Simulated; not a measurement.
Geometry relaxation, with input and output: Cu (part 1 of 3)

The run: geometry relaxation of Cu (interface cell, 20 atoms in the cell). Method and program: DFT PBE, scalar-relativistic, plane waves, PAW, no spin polarisation.

The structure derives from an entry of the Crystallography Open Database. It belongs to a series of runs on one base structure; here: symmetric tilt boundary Sigma 5 (2 1 0), mirror between planes, shift [0, 0.5]. Figures and captions count atoms from 1; the log counts them from 0 in places.

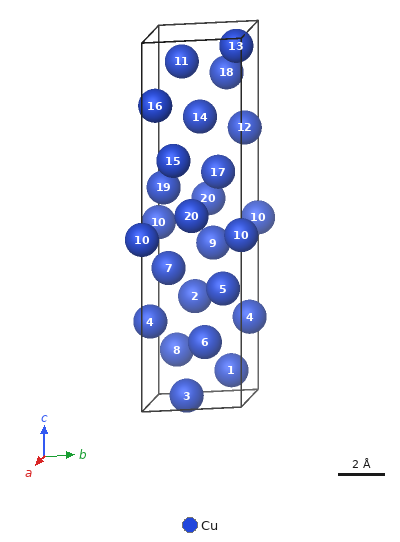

Figure 1. The structure as given in the input (spheres-only view of the cell of the calculation, seen slightly off an axis; atoms are numbered from 1 in the order of the input). An atom can appear more than once, as a periodic image.

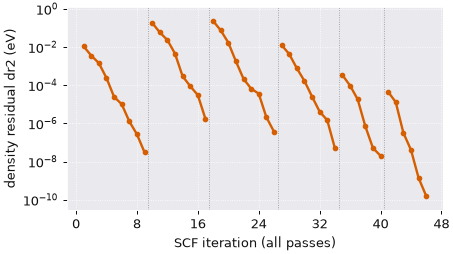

Figure 2. Convergence of the self-consistent field: density residual dr2 against the SCF iteration. The dotted lines part the SCF passes of the relaxation: geometry steps, rejected trials and re-solves on a re-selected basis. The 6 passes take 6 to 9 iterations each, 46 in all.

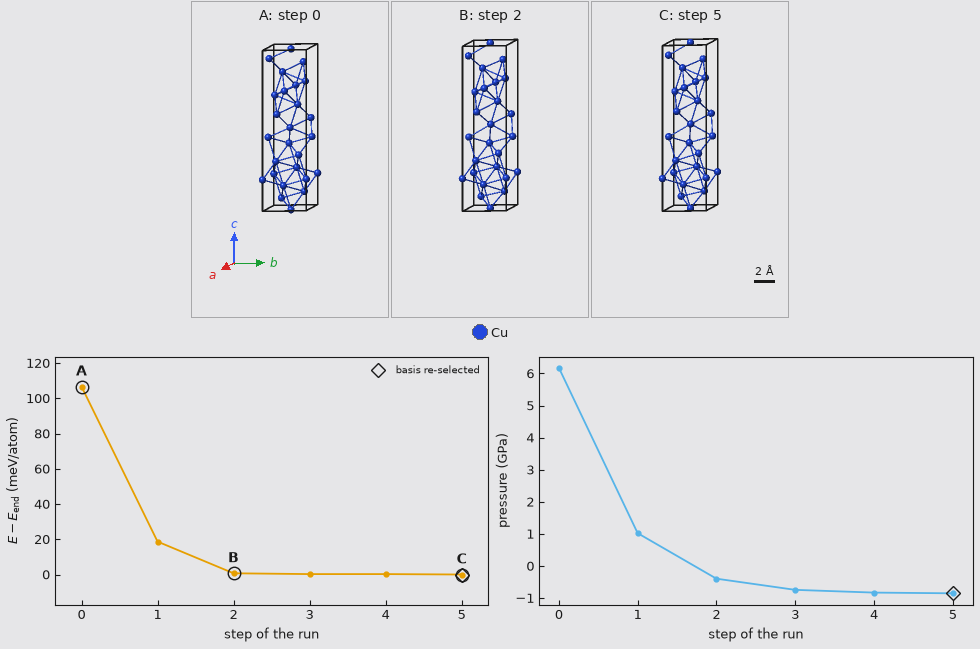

Figure 3. Frames of the relaxation (ball-and-stick view of the cell of the calculation (origin shifted), seen slightly off an axis) above the curves, on which the letters mark them (the first geometry is step 0 here and step 1 in the log).

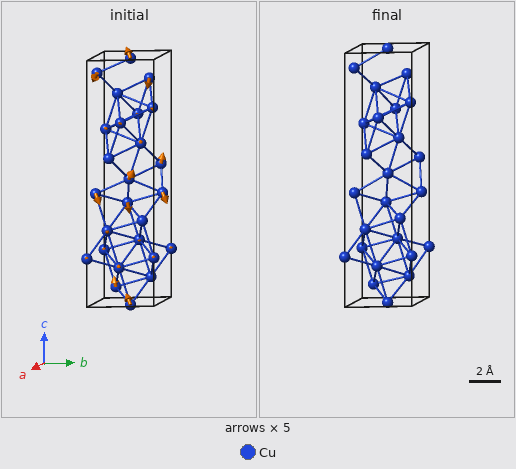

Figure 4. Before (left) and after (right) the relaxation, at one scale (ball-and-stick view of the cell of the calculation (origin shifted), seen slightly off an axis). The orange arrows give the displacements (without the part carried along by the change of the cell), magnified 5 times. The largest moves relative to the cell, 0.18 Å, are those of Cu3, Cu10, Cu13 and Cu20. Cell: a stays at 3.630 Å, b stays at 4.446 Å, c 16.533 → 17.032 Å (+3.0 %). Volume +3.0 %. Distances before and after: Cu10–Cu19 2.033 → 2.388 Å, Cu10–Cu20 2.422 → 2.562 Å, Cu11–Cu13 2.567 → 2.479 Å, Cu11–Cu18 2.567 → 2.492 Å. The energy falls by 106 meV per atom in 4 geometry steps. Largest force component: 3.5 eV/Å at the start, 0.00049 eV/Å at the end. Pressure: 6.18 GPa at the start and −0.85 GPa at the end. A last SCF at the same geometry on a re-selected plane-wave basis shifts the energy by −0.2 meV per atom. (Atoms are counted from 1 in the order of the input.)

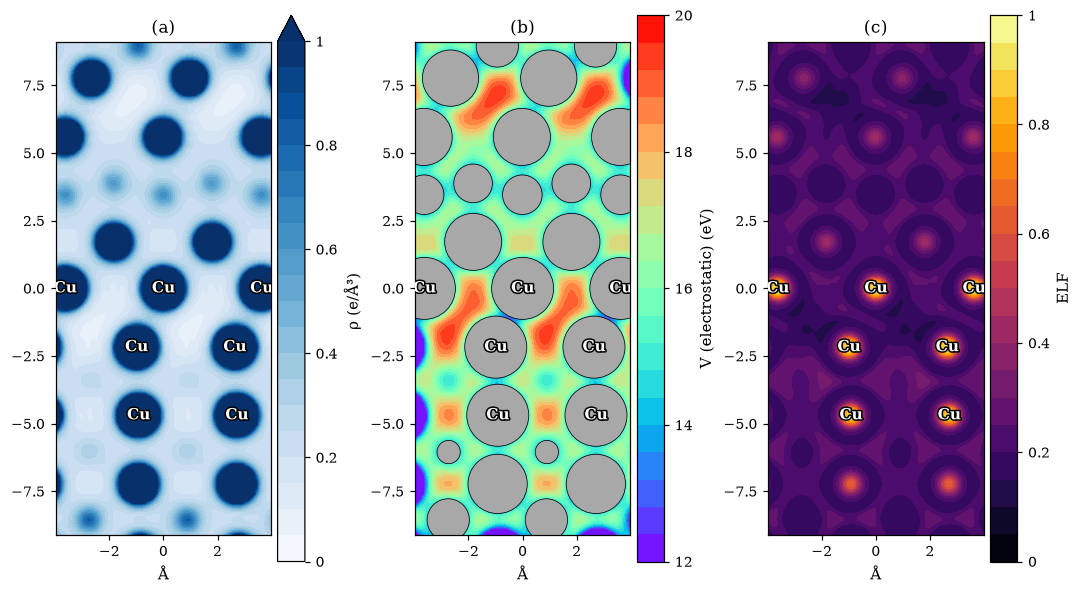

Figure 5. (a) valence charge density (pseudo); (b) electrostatic potential (local pseudopotential plus Hartree) felt by an electron; (c) electron localisation function on the (011) plane of the calculation cell. Grey discs, where drawn, cover atomic cores. Atoms in the plane: Cu. Cu–Cu (2.39 Å): the density is about 0.35 e/Å³ at the midpoint; the ELF is about 0.20 at the midpoint; no shared electron pair. Cu–Cu (2.52 Å): ρ at the midpoint is about 0.28 e/Å³; the ELF is about 0.20 at the midpoint; no shared electron pair. Away from the nuclei the density in this plane falls to 0.08 e/Å³ at its lowest. The strong features right at Cu lie inside the PAW spheres (semicore, d or f shells) and say nothing about bonding. Outside the cores the potential energy rises away from the atoms and is highest about 1.9 Å from the nearest atoms; outside the discs it spans about 7 eV, and its zero is arbitrary. The plotted fields are those of the smooth pseudo-waves, so they aren't physical inside the PAW spheres.

These pictures come from the run below.

## Input file
```yaml
crystal:
  lattice:
    - [3.6297482978, 0.0, 0.0]
    - [-1.8148741489, 4.0581819676, 0.0]
    - [0.0, 0.0, 16.5327278703]
  atoms:
    - { symbol: Cu, position: [0.4, 0.8, 0.0736390631] }
    - { symbol: Cu, position: [0.2, 0.4, 0.2700098979] }
    - { symbol: Cu, position: [0.7, 0.4, 0.0245463544] }
    - { symbol: Cu, position: [0.5, 1.0, 0.2209171892] }
    - { symbol: Cu, position: [0.9, 0.8, 0.3191026066] }
    - { symbol: Cu, position: [0.8, 0.6, 0.1718244805] }
    - { symbol: Cu, position: [0.6, 0.2, 0.3681953153] }
    - { symbol: Cu, position: [0.1, 0.2, 0.1227317718] }
    - { symbol: Cu, position: [0.3, 0.6, 0.417288024] }
    - { symbol: Cu, position: [1.0, 1.0, 0.4663807327] }
    - { symbol: Cu, position: [0.4, 0.3, 0.917288024] }
    - { symbol: Cu, position: [0.2, 0.9, 0.7209171892] }
    - { symbol: Cu, position: [0.7, 0.9, 0.9663807327] }
    - { symbol: Cu, position: [0.5, 0.5, 0.7700098979] }
    - { symbol: Cu, position: [0.9, 0.3, 0.6718244805] }
    - { symbol: Cu, position: [0.8, 0.1, 0.8191026066] }
    - { symbol: Cu, position: [0.6, 0.7, 0.6227317718] }
    - { symbol: Cu, position: [0.1, 0.7, 0.8681953153] }
    - { symbol: Cu, position: [0.3, 0.1, 0.5736390631] }
    - { symbol: Cu, position: [0.0, 0.5, 0.5245463544] }
basis:
  ecutwfc: 420
kpoints:
  mp_grid: { grid: [10, 10, 2] }
hamiltonian:
  xc: pbe
scf:
  occupations: { method: gaussian, width: 0.1 }
output:
  forces: true
  stress: true
  eigenvalues: true
  populations: true
  write_density: true
  write_potential: true
  elf: true
  volumetric_format: npy
relax:
  adjacent_minimum: "off"
  f_tol: 0.02
  max_steps: 60
  cell: { fix: [a, b, alpha, beta, gamma], stress_tol: 0.1 }
```

Run as:
```bash
dft run input.yaml --threads 4 --pin off --max-ram 11264MiB --backend cpu --events-out ev --progress --plain --runs-dir out
```

## Output
```
Engine: dft, x86_64-unknown-linux-gnu
Pseudopotentials: kind: paw
Pseudopotential: Cu, paw, valence charge 19, recommended cutoff 420 eV (normal), Cu.paw
Functional definition: PBE
  parameter kappa = 0.804
  parameter beta = 0.06672455060314922
  exchange = pbe_x(kappa = kappa, mu = beta*pi^2/3)
  correlation = pbe_c(beta = beta)
Crystal: 20 atoms, lattice volume = 243.530 Å³
Basis set: ecut = 420 eV, 4781 PW (Γ), exchange–correlation on 50×60×240 points (8 copies of the dense FFT grid, shifted against one another)
Bands: 228, of which v1, the nominal top of the filled ones, is band 190 counted from 1 (189 counted from 0)
Symmetry: 4 space group operations
Space group: P21/c (ITA 14), of the structure as read, at distance tolerance 6.2e-5 Å
k-points: 104 of 200
Non-local potential: Cu, projectors of the file, l = 0: 3, l = 1: 2, l = 2: 3, l = 3: 1
PAW form: soft (Blöchl's): semilocal exchange-correlation on the pseudo side does not see the compensation charge
PAW one-centre angular grid: Cu, 590 points (default); XC on 64 Gauss nodes
Initial density: superposition of atomic densities (neutral atoms: chi_scale 0, normalization atom), corrected by the library's trained network
Initial wavefunctions: pseudopotential atomic-orbital guess
Functional: x = pbe(κ = 0.804, μ = 0.2195149727645171), c = pbe(β = 0.06672455060314922)
SCF iter   1: F=—  HF=-132499.419234 eV  |F-HF|=—  |Δ(HF+E_count)|=         —  Δρ=2.15e-3  dr2=1.10e-2  ethr=1.77e-3  ⟨swp⟩=4.9  Hψ=76450  notcnv=0  defer=1944
preconditioner: auto → Kerker (q_TF=auto, 2.938 Å⁻¹)  [metal: Δε(μ)=0.013 eV  Ē_g=9.904 eV  σ=0.100 eV  W_gap=0.07  n_scr=96 (ndim 8)  ℏωp=35.3 eV  f_vac=0.000  D(μ)=4.58/eV (n_scr^D=18)]
SCF iter   2: F=—  HF=-132499.419917 eV  |F-HF|=—  |Δ(HF+E_count)|=   6.83e-4  Δρ=9.32e-4  dr2=3.61e-3  ethr=2.89e-6  ⟨swp⟩=2.0  Hψ=36177  notcnv=0  defer=2146
SCF iter   3: F=—  HF=-132499.419949 eV  |F-HF|=—  |Δ(HF+E_count)|=   3.23e-5  Δρ=5.57e-4  dr2=1.46e-3  ethr=9.51e-7  ⟨swp⟩=2.3  Hψ=30892  notcnv=0  defer=2146
SCF iter   4: F=—  HF=-132499.419790 eV  |F-HF|=—  |Δ(HF+E_count)|=   1.60e-4  Δρ=1.52e-4  dr2=2.42e-4  ethr=3.85e-7  ⟨swp⟩=2.1  Hψ=30536  notcnv=0  defer=2146
SCF iter   5: F=—  HF=-132499.419781 eV  |F-HF|=—  |Δ(HF+E_count)|=   9.24e-6  Δρ=7.71e-5  dr2=2.48e-5  ethr=6.38e-8  ⟨swp⟩=2.1  Hψ=29105  notcnv=0  defer=2146
SCF iter   6: F=—  HF=-132499.419810 eV  |F-HF|=—  |Δ(HF+E_count)|=   2.93e-5  Δρ=4.77e-5  dr2=1.03e-5  ethr=6.52e-9  ⟨swp⟩=2.0  Hψ=31701  notcnv=0  defer=2146
SCF iter   7: F=—  HF=-132499.419809 eV  |F-HF|=—  |Δ(HF+E_count)|=   6.97e-7  Δρ=2.13e-5  dr2=1.29e-6  ethr=2.70e-9  ⟨swp⟩=2.0  Hψ=30747  notcnv=0  defer=2146
SCF iter   8: F=—  HF=-132499.419809 eV  |F-HF|=—  |Δ(HF+E_count)|=   2.79e-7  Δρ=8.80e-6  dr2=2.73e-7  ethr=3.40e-10  ⟨swp⟩=2.0  Hψ=32065  notcnv=0  defer=2146
SCF iter   9: F=-132499.419809 eV  HF=-132499.419809 eV  |F-HF|=2.51e-8  |Δ(HF+E_count)|=   6.05e-9  Δρ=2.43e-6  dr2=3.08e-8  ethr=2.63e-11  ⟨swp⟩=11.8  Hψ=173800  notcnv=0
SCF 1 converged in 9 iterations: F = -132499.419809 eV  dr2 = 3.08e-8
  greatest PAW one-centre occupation: 1.000 electrons in one spin orbital (limit 2), on the Cu atom at site 17 (counted from 0), in its partial waves of l = 0
relax step   1: F+E_penalty+E_count = -132499.41980887 eV  Δ(F+E_penalty+E_count) = +0.000e0 eV  max|allowed force component| = 3.514e0 eV/Å  Δτ_max = 0.0000 Å  P = +6.176 GPa  Ω = 243.530 Å³  fix = [a, b, alpha, beta, gamma]  reactions: a +3.133, b +1.132 GPa; gamma -1.831 GPa/rad  (9 SCF iters, dr2 threshold 1.00e-7 eV, accepted)
Crystal: 20 atoms, lattice volume = 248.055 Å³
Basis set: ecut = 420 eV, 4863 PW (Γ), exchange–correlation on 50×60×240 points (8 copies of the dense FFT grid, shifted against one another)
Initial density: handed on by an earlier stage of this run
Initial wavefunctions: those handed on with the density
iter 1 solved again at ethr=4.96e-5 eV; its pass at ethr=3.10e-3 eV (dr2=1.88e-1 eV) is discarded
SCF iter   1: F=—  HF=-132501.253068 eV  |F-HF|=—  |Δ(HF+E_count)|=         —  Δρ=1.20e-2  dr2=1.89e-1  ethr=4.96e-5  ⟨swp⟩=2.0  Hψ=99474  notcnv=0
preconditioner: auto → Kerker (q_TF=auto, 2.929 Å⁻¹)  [metal: Δε(μ)=0.002 eV  Ē_g=9.773 eV  σ=0.100 eV  W_gap=0.01  n_scr=96 (ndim 8)  ℏωp=35.0 eV  f_vac=0.000  D(μ)=4.79/eV (n_scr^D=20)]
SCF iter   2: F=—  HF=-132501.202846 eV  |F-HF|=—  |Δ(HF+E_count)|=   5.02e-2  Δρ=6.50e-3  dr2=5.96e-2  ethr=4.96e-5  ⟨swp⟩=1.1  Hψ=23775  notcnv=0
SCF iter   3: F=—  HF=-132501.182739 eV  |F-HF|=—  |Δ(HF+E_count)|=   2.01e-2  Δρ=2.65e-3  dr2=2.36e-2  ethr=1.57e-5  ⟨swp⟩=2.0  Hψ=42541  notcnv=0
SCF iter   4: F=—  HF=-132501.180100 eV  |F-HF|=—  |Δ(HF+E_count)|=   2.64e-3  Δρ=6.22e-4  dr2=4.59e-3  ethr=6.21e-6  ⟨swp⟩=2.0  Hψ=34531  notcnv=0
SCF iter   5: F=—  HF=-132501.179657 eV  |F-HF|=—  |Δ(HF+E_count)|=   4.43e-4  Δρ=1.86e-4  dr2=2.99e-4  ethr=1.21e-6  ⟨swp⟩=1.0  Hψ=23712  notcnv=0
SCF iter   6: F=—  HF=-132501.179656 eV  |F-HF|=—  |Δ(HF+E_count)|=   1.17e-6  Δρ=1.29e-4  dr2=9.05e-5  ethr=7.87e-8  ⟨swp⟩=1.0  Hψ=23712  notcnv=0
SCF iter   7: F=—  HF=-132501.179650 eV  |F-HF|=—  |Δ(HF+E_count)|=   6.19e-6  Δρ=1.21e-4  dr2=3.06e-5  ethr=2.38e-8  ⟨swp⟩=2.0  Hψ=32581  notcnv=0
SCF iter   8: F=-132501.179643 eV  HF=-132501.179645 eV  |F-HF|=1.80e-6  |Δ(HF+E_count)|=   4.75e-6  Δρ=2.32e-5  dr2=1.75e-6  ethr=5.26e-10  ⟨swp⟩=7.3  Hψ=166254  notcnv=0
SCF 2 converged in 8 iterations: F = -132501.179643 eV  dr2 = 1.75e-6
[... from here on the iterations of each SCF are left out, up to the last one ...]
relax step   2: F+E_penalty+E_count = -132501.17964325 eV  Δ(F+E_penalty+E_count) = -1.760e0 eV  max|allowed force component| = 1.176e0 eV/Å  Δτ_max = 0.0829 Å  P = +1.022 GPa  Ω = 248.055 Å³  energy of the carried Pulay correction = -3.342e-3 eV  fix = [a, b, alpha, beta, gamma]  reactions: a -0.287, b -0.699 GPa; gamma -0.233 GPa/rad  (8 SCF iters, dr2 threshold 2.00e-6 eV, accepted)
Crystal: 20 atoms, lattice volume = 249.851 Å³
Basis set: ecut = 420 eV, 4871 PW (Γ), exchange–correlation on 50×60×240 points (8 copies of the dense FFT grid, shifted against one another)
preconditioner: auto → Kerker (q_TF=auto, 2.926 Å⁻¹)  [metal: Δε(μ)=0.001 eV  Ē_g=9.698 eV  σ=0.100 eV  W_gap=0.01  n_scr=104 (ndim 8)  ℏωp=34.8 eV  f_vac=0.000  D(μ)=4.97/eV (n_scr^D=24)]
SCF 3 converged in 9 iterations: F = -132501.539321 eV  dr2 = 3.76e-7
relax step   3: F+E_penalty+E_count = -132501.53932105 eV  Δ(F+E_penalty+E_count) = -3.597e-1 eV  max|allowed force component| = 9.174e-2 eV/Å  Δτ_max = 0.1138 Å  P = -0.397 GPa  Ω = 249.851 Å³  energy of the carried Pulay correction = -4.652e-3 eV  fix = [a, b, alpha, beta, gamma]  reactions: a -0.279, b -1.380 GPa; gamma +0.239 GPa/rad  (9 SCF iters, dr2 threshold 2.00e-6 eV, accepted)
Crystal: 20 atoms, lattice volume = 250.699 Å³
Basis set: ecut = 420 eV, 4879 PW (Γ), exchange–correlation on 50×60×240 points (8 copies of the dense FFT grid, shifted against one another)
preconditioner: auto → Kerker (q_TF=auto, 2.924 Å⁻¹)  [metal: Δε(μ)=0.008 eV  Ē_g=9.687 eV  σ=0.100 eV  W_gap=0.04  n_scr=104 (ndim 8)  ℏωp=34.8 eV  f_vac=0.000  D(μ)=5.03/eV (n_scr^D=28)]
the search or the solves at the SCF's close seem to have found levels that the self-consistency loop had missed (the run counts 1). By its estimate they hold under 1e-12 electrons; where the run keeps them, the occupations were computed again with them
SCF 4 converged in 8 iterations: F = -132501.548497 eV  dr2 = 5.19e-8
relax step   4: F+E_penalty+E_count = -132501.54849673 eV  Δ(F+E_penalty+E_count) = -9.176e-3 eV  max|allowed force component| = 3.406e-3 eV/Å  Δτ_max = 0.0248 Å  P = -0.745 GPa  Ω = 250.699 Å³  energy of the carried Pulay correction = -5.266e-3 eV  fix = [a, b, alpha, beta, gamma]  reactions: a -0.788, b -1.568 GPa; gamma +0.333 GPa/rad  (8 SCF iters, dr2 threshold 5.49e-7 eV, accepted)
Crystal: 20 atoms, lattice volume = 250.881 Å³
preconditioner: auto → Kerker (q_TF=auto, 2.924 Å⁻¹)  [metal: Δε(μ)=0.000 eV  Ē_g=9.679 eV  σ=0.100 eV  W_gap=0.00  n_scr=104 (ndim 8)  ℏωp=34.8 eV  f_vac=0.000  D(μ)=5.05/eV (n_scr^D=28)]
the search or the solves at the SCF's close seem to have found levels that the self-consistency loop had missed (the run counts 1). By its estimate they hold under 1e-12 electrons; where the run keeps them, the occupations were computed again with them
SCF 5 converged in 6 iterations: F = -132501.548488 eV  dr2 = 2.03e-8
relax step   5: F+E_penalty+E_count = -132501.54848849 eV  Δ(F+E_penalty+E_count) = +8.243e-6 eV  max|allowed force component| = 5.004e-4 eV/Å  Δτ_max = 0.0038 Å  P = -0.830 GPa  Ω = 250.881 Å³  energy of the carried Pulay correction = -5.398e-3 eV  fix = [a, b, alpha, beta, gamma]  reactions: a -0.884, b -1.619 GPa; gamma +0.352 GPa/rad  (6 SCF iters, dr2 threshold 3.71e-8 eV, accepted)
Initial wavefunctions: pseudopotential atomic-orbital guess (no wavefunctions were taken with the density)
iter 1 solved again at ethr=1.36e-8 eV; its pass at ethr=3.10e-3 eV (dr2=5.18e-5 eV) is discarded
```

The PBE cell relaxation behind this (20 atoms in its input) took 18 min on 4 threads of Intel Xeon at 2.5 GHz (Skylake/Cascade Lake), with a peak memory of 4.4 GiB. The host was shared, so the time is rough. The program was a development build.
